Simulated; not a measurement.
## What a change does: single-point calculation on SiO$_{2}$

System: SiO$_{2}$ (P4₃2₁2, 12 atoms in the cell).
Method of the first run: DFT, r2SCAN, plane waves, PAW, no spin polarisation.

The structure derives from an entry of the Crystallography Open Database. Text and figures count atoms from 1; the logs count them from 0 in places.

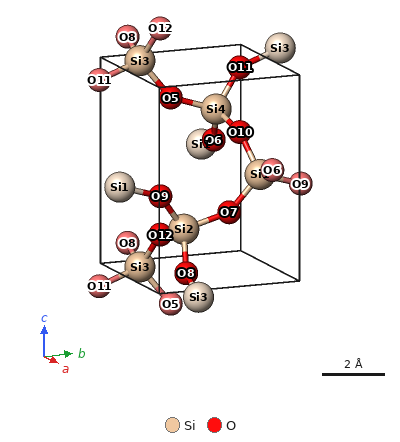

**Figure 1.** The input geometry (ball-and-stick view of the cell of the calculation, seen slightly off an axis; neighbours outside the cell are drawn fainter; atoms are numbered from 1 in the order of the input). An atom can appear more than once, as a periodic image. Near neighbours in the periodic cell (some may lie outside the picture): Si has 4 O at 1.61 Å; O has 2 Si at 1.61 Å.

## Input, the first run
```yaml
crystal:
  lattice:
    - [4.9833800527, 0.0, 0.0]
    - [0.0, 4.9833800527, 0.0]
    - [0.0, 0.0, 6.9195427378]
  atoms:
    - { symbol: Si, position: [0.8020607766, 0.8020607766, 0.5] }
    - { symbol: Si, position: [0.6979392234, 0.3020607766, 0.25] }
    - { symbol: Si, position: [0.1979392234, 0.1979392234, 0.0] }
    - { symbol: Si, position: [0.3020607766, 0.6979392234, 0.75] }
    - { symbol: O, position: [0.2616871676, 0.3915244061, 0.8189055404] }
    - { symbol: O, position: [0.1084755939, 0.7616871676, 0.5689055404] }
    - { symbol: O, position: [0.7383128324, 0.6084755939, 0.3189055404] }
    - { symbol: O, position: [0.8915244061, 0.2383128324, 0.0689055404] }
    - { symbol: O, position: [0.7616871676, 0.1084755939, 0.4310944596] }
    - { symbol: O, position: [0.6084755939, 0.7383128324, 0.6810944596] }
    - { symbol: O, position: [0.2383128324, 0.8915244061, 0.9310944596] }
    - { symbol: O, position: [0.3915244061, 0.2616871676, 0.1810944596] }
basis:
  ecutwfc: 500
kpoints:
  mp_grid: { grid: [8, 8, 5] }
hamiltonian:
  xc: r2scan
scf:
  occupations: { method: gaussian, width: 0.02 }
  algorithm: direct_min
output:
  forces: true
  eigenvalues: true
  stress: true
```

Command:
```bash
dft run input.yaml --threads 2 --pin off --max-ram 5120MiB --backend cpu --events-out ev --progress --plain --runs-dir out
```

Hardware: 2 threads of Intel Xeon @ 2.60GHz (Ice Lake), 24 GiB of memory available, shared host.

## Output, shortened to warnings, some set-up lines, iterations and results (the first run)
```
Basis set: ecut = 500 eV, 4341 PW (Γ), exchange–correlation on 160×160×216 points (64 copies of the dense FFT grid, shifted against one another)
Symmetry: 8 space group operations
k-points: 45 of 320 (time reversal used)
Initial density: superposition of atomic densities (neutral atoms: chi_scale 0, normalization atom), corrected by the library's trained network
[...]
SCF iter   1: F=—  HF=-7119.972450 eV  |F-HF|=—  |Δ(HF+E_count)|=         —  Δρ=7.12e-3  dr2=8.73e-2  dr2_τ=1.06e0  ethr=1.77e-3  ⟨swp⟩=11.0  Hψ=11514  notcnv=0
SCF iter   2: F=—  HF=-7120.316833 eV  |F-HF|=—  |Δ(HF+E_count)|=   3.44e-1  Δρ=6.10e-3  dr2=3.63e-2  dr2_τ=4.55e-3  ethr=1.36e-4  ⟨swp⟩=5.3  Hψ=6719  notcnv=0  defer=4
SCF iter   3: F=—  HF=-7120.305828 eV  |F-HF|=—  |Δ(HF+E_count)|=   1.10e-2  Δρ=9.40e-4  dr2=9.98e-4  dr2_τ=9.93e-5  ethr=1.46e-6  ⟨swp⟩=4.3  Hψ=9361  notcnv=0  defer=16
SCF iter   4: F=—  HF=-7120.305582 eV  |F-HF|=—  |Δ(HF+E_count)|=   2.47e-4  Δρ=5.60e-5  dr2=4.62e-6  dr2_τ=4.26e-7  ethr=1.46e-6  ⟨swp⟩=2.1  Hψ=3817  notcnv=0  defer=1
SCF iter   5: F=—  HF=-7120.305580 eV  |F-HF|=—  |Δ(HF+E_count)|=   1.43e-6  Δρ=9.37e-6  dr2=6.79e-8  dr2_τ=9.39e-9  ethr=7.22e-9  ⟨swp⟩=3.1  Hψ=4467  notcnv=0  defer=1
SCF iter   6: F=-7120.305580 eV  HF=-7120.305580 eV  |F-HF|=4.67e-9  |Δ(HF+E_count)|=   4.64e-9  Δρ=2.34e-6  dr2=5.98e-9  dr2_τ=6.97e-10  ethr=1.06e-10  ⟨swp⟩=3.7  Hψ=4901  …
SCF 1 converged in 6 iterations: F = -7120.305580 eV  dr2 = 5.98e-9
  Residual-converged pass: ⟨swp⟩=3.0  Hψ=4074  notcnv=0  max |occ|·‖R‖ = 6.4e-6 eV (tolerance 6.7e-6 eV)  dr2=6.02e-9  dr2_τ=7.03e-10  dr2_onsite=4.76e-10  max |Δocc| = 0.0e0
SCF converged after 6 iterations
Stability not checked: this state was not tested for a lower state beside it, because a direct minimisation reached the state, and no test of it is asked (direct_minimisation; see scf.lower_state_search)
Free energy (F): -7120.305580 eV
Harris-Foulkes:  -7120.305580 eV  (|F-HF|=4.67e-9)
Internal energy: -7120.305580 eV  (E = F + TS)
E sigma→0 (E₀):  -7120.305580 eV
Fermi energy:    4.115356 eV
--- Per-component energies (eV) ---
  E_band       = -400.414078
  E_kinetic    = 1620.447564
  E_local      = -4492.733769  (includes V_loc(G=0)·N_el)
  E_nonlocal   = 472.026834
  E_hartree    = 1655.301833
  E_xc         = -800.152376
  E_vxc        = -1059.467958  (∫ρ·V_xc dr)
  E_paw        = -3367.616195  (= ΣΔE_a)
  E_vpaw       = -318.243395  (= ΣTr[D̂ρ^β])
  E_aug_tail   = 0.008449  (compensation charges beyond the density's cutoff)
  E_vtau       = 66.939296  (kinetic-family band-sum trace: ∫τ·v_τ [+ j·A + Jᵃ·Aᵃ] dr)
  E_ewald      = -2207.026661
  E_core_change = -0.561259  (= ΣΔE_core)
  E_smearing   = -0.000000  (= −TS)
  E_closure    = -0.000000  (closes the sum)
  Σ components = -7120.305580   (vs F -7120.305580, Δ=0.00e0)
--- Forces (eV/Å), atoms counted from 1 ---
  atom   1  Si     0.00083773     0.00083773    -0.00000000
  atom   2  Si    -0.00083773     0.00083773     0.00000000
  atom   3  Si    -0.00083773    -0.00083773    -0.00000000
  atom   4  Si     0.00083773    -0.00083773     0.00000000
  atom   5  O     -0.00000721     0.00035068    -0.00053312
  atom   6  O     -0.00035068    -0.00000721    -0.00053312
  atom   7  O      0.00000721    -0.00035068    -0.00053312
  atom   8  O      0.00035068     0.00000721    -0.00053312
  atom   9  O     -0.00000721    -0.00035068     0.00053312
  atom  10  O     -0.00035068     0.00000721     0.00053312
  atom  11  O      0.00000721     0.00035068     0.00053312
  atom  12  O      0.00035068    -0.00000721     0.00053312
  max |Σ_I F_I| component: 6.51e-18 eV/Å
--- Stress (GPa, compression-positive) ---
       -0.010418       0.000000      -0.000000
        0.000000      -0.010418      -0.000000
       -0.000000      -0.000000       0.020838
  P = ⅓ Tr σ = 0.0000 GPa (0.000 kbar)
```

The input of the second run differs as follows (lines with − go, lines with + come):
```diff
-  ecutwfc: 500
+  ecutwfc: "250 eV"
-  mp_grid: { grid: [8, 8, 5] }
+  mp_grid: { grid: [6, 6, 4] }
-  algorithm: direct_min
+accuracy: high
```

What does this change do to the results?

The free energy of the second run is 1207.8 meV per atom higher, the joint effect of these numerical settings. The gap on the mesh goes from 6.34 to 6.13 eV. The pressure goes from 0.00 to 2.74 GPa. The largest force goes from 0.001 to 0.209 eV/Å. The irreducible k-points go from 45 to 30. The plane waves at Γ go from 4341 to 1521. On the same kind of shared host the second run took about 0.14 times as long.

## Output, shortened to warnings, some set-up lines, iterations and results (the second run)
```
Warning: basis.ecutwfc = 250 eV is below the records' recommended 500 eV, and the density's cutoff is lower with it unless basis.ecutrho_ratio is high enough to keep the records' density cutoff: compare with a run at a higher cutoff
Basis set: ecut = 250 eV, 1521 PW (Γ), exchange–correlation on 150×150×225 points (125 copies of the dense FFT grid, shifted against one another)
Symmetry: 8 space group operations
k-points: 30 of 144 (time reversal used)
Initial density: superposition of atomic densities (neutral atoms: chi_scale 0, normalization atom), corrected by the library's trained network
[...]
SCF iter   1: F=—  HF=-7105.458959 eV  |F-HF|=—  |Δ(HF+E_count)|=         —  Δρ=4.81e-2  dr2=1.00e0  dr2_τ=8.83e-1  ethr=1.77e-3  ⟨swp⟩=6.7  Hψ=6305  notcnv=0  defer=30
SCF iter   2: F=—  HF=-7105.772441 eV  |F-HF|=—  |Δ(HF+E_count)|=   3.13e-1  Δρ=1.95e-2  dr2=1.76e-1  dr2_τ=7.35e-2  ethr=1.57e-3  ⟨swp⟩=2.0  Hψ=2484  notcnv=0  defer=156
SCF iter   3: F=—  HF=-7105.805451 eV  |F-HF|=—  |Δ(HF+E_count)|=   3.30e-2  Δρ=7.67e-3  dr2=2.48e-2  dr2_τ=1.20e-2  ethr=2.75e-4  ⟨swp⟩=2.0  Hψ=1368  notcnv=0  defer=66
SCF iter   4: F=—  HF=-7105.811985 eV  |F-HF|=—  |Δ(HF+E_count)|=   6.53e-3  Δρ=2.41e-4  dr2=5.10e-5  dr2_τ=7.59e-6  ethr=3.87e-5  ⟨swp⟩=3.0  Hψ=2328  notcnv=0  defer=66
SCF iter   5: F=—  HF=-7105.812010 eV  |F-HF|=—  |Δ(HF+E_count)|=   2.50e-5  Δρ=6.98e-5  dr2=5.66e-6  dr2_τ=8.78e-7  ethr=7.98e-8  ⟨swp⟩=2.0  Hψ=2144  notcnv=0  defer=66
SCF iter   6: F=—  HF=-7105.812010 eV  |F-HF|=—  |Δ(HF+E_count)|=   4.98e-7  Δρ=1.40e-5  dr2=3.49e-7  dr2_τ=1.11e-8  ethr=8.84e-9  ⟨swp⟩=2.0  Hψ=1875  notcnv=0  defer=66
SCF iter   7: F=-7105.812010 eV  HF=-7105.812010 eV  |F-HF|=6.12e-9  |Δ(HF+E_count)|=   1.04e-7  Δρ=1.68e-6  dr2=8.21e-9  dr2_τ=3.52e-10  ethr=1.56e-10  ⟨swp⟩=10.8  Hψ=5573  …
SCF iter   8: F=—  HF=-7105.812010 eV  |F-HF|=—  |Δ(HF+E_count)|=   7.17e-9  Δρ=2.67e-7  dr2=1.26e-10  dr2_τ=4.55e-12  ethr=1.28e-11  ⟨swp⟩=2.0  Hψ=1817  notcnv=0
SCF iter   9: F=-7105.812010 eV  HF=-7105.812010 eV  |F-HF|=0.00e0  |Δ(HF+E_count)|=  1.50e-10  Δρ=3.01e-8  dr2=1.14e-12  dr2_τ=8.87e-14  ethr=1.00e-12  ⟨swp⟩=4.0  Hψ=4155  …
SCF 1 converged in 9 iterations: F = -7105.812010 eV  dr2 = 1.14e-12
SCF converged after 9 iterations
Free energy (F): -7105.812010 eV
Harris-Foulkes:  -7105.812010 eV  (|F-HF|=0.00e0)
Internal energy: -7105.812010 eV  (E = F + TS)
E sigma→0 (E₀):  -7105.812010 eV
Fermi energy:    4.087746 eV
--- Per-component energies (eV) ---
  E_band       = -405.328343
  E_kinetic    = 1676.197039
  E_local      = -4465.556996  (includes V_loc(G=0)·N_el)
  E_nonlocal   = 418.273372
  E_hartree    = 1639.437964
  E_xc         = -817.807228
  E_vxc        = -1085.782314  (∫ρ·V_xc dr)
  E_paw        = -3348.880980  (= ΣΔE_a)
  E_vpaw       = -296.800102  (= ΣTr[D̂ρ^β])
  E_aug_tail   = 0.112739  (compensation charges beyond the density's cutoff)
  E_vtau       = 69.351974  (kinetic-family band-sum trace: ∫τ·v_τ [+ j·A + Jᵃ·Aᵃ] dr)
  E_ewald      = -2207.026661
  E_core_change = -0.561259  (= ΣΔE_core)
  E_smearing   = -0.000000  (= −TS)
  E_closure    = -0.000000  (closes the sum)
  Σ components = -7105.812010   (vs F -7105.812010, Δ=0.00e0)
--- Forces (eV/Å), atoms counted from 1 ---
  atom   1  Si    -0.01406470    -0.01406470    -0.00000000
  atom   2  Si     0.01406470    -0.01406470     0.00000000
  atom   3  Si     0.01406470     0.01406470    -0.00000000
  atom   4  Si    -0.01406470     0.01406470     0.00000000
  atom   5  O      0.02199300    -0.12166832    -0.16907349
  atom   6  O      0.12166832     0.02199300    -0.16907349
  atom   7  O     -0.02199300     0.12166832    -0.16907349
  atom   8  O     -0.12166832    -0.02199300    -0.16907349
  atom   9  O      0.02199300     0.12166832     0.16907349
  atom  10  O      0.12166832    -0.02199300     0.16907349
  atom  11  O     -0.02199300    -0.12166832     0.16907349
  atom  12  O     -0.12166832     0.02199300     0.16907349
  max |Σ_I F_I| component: 8.33e-17 eV/Å
--- Stress (GPa, compression-positive) ---
        2.702637       0.000000      -0.000000
        0.000000       2.702637      -0.000000
       -0.000000      -0.000000       2.805473
  P = ⅓ Tr σ = 2.7369 GPa (27.369 kbar)
```

## The two runs side by side

| quantity | the first run | the second run |
| --- | --- | --- |
| outcome | converged | converged |
| free energy per atom (eV) | −593.3588 | −592.1510 |
| gap on the mesh (eV) | 6.34 | 6.13 |
| pressure (GPa) | 0.00 | 2.74 |
| largest force (eV/Å) | 0.001 | 0.209 |
| irreducible k-points | 45 | 30 |
| plane waves at Γ | 4341 | 1521 |
| SCF iterations | – | 9 |
| wall time (shared host) | 58 s | 8.2 s |

For the second run: These settings are looser than, or depart from, a standard set-up, so the numbers are not reference values for this system. Warnings: the cutoff is below the recommended one. The mesh needn't hold the band edges, so the true gap of this method can differ.
